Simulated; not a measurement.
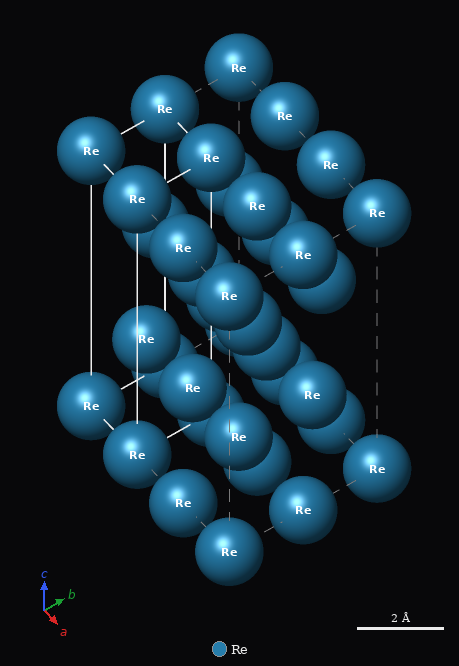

The image is a spheres-only drawing of a crystal, viewed from a general direction. 3×2×1 cells are drawn; the solid outline is the conventional unit cell.

Caption:

- The element is rhenium.
- Space group R-3m (No. 166), lattice rhombohedral (trigonal R).
- The cell holds three atoms.
- Each Re has twelve Re in a cuboctahedral arrangement at about 2.8 Å.

It derives from a structure as deposited in the Crystallography Open Database. The cell was then strained or its atoms displaced on purpose. It went into a calculation with the program.

At this level of theory the cell isn't at rest (stretched, at -23 GPa), so its distances can differ from those at equilibrium, the more so the softer the solid.

The run behind this needed 4.1 s (wall time) on one thread of Arm Neoverse V1, with a peak memory of 0.36 GiB. The host was shared, so the time is rough. The program was a development build.
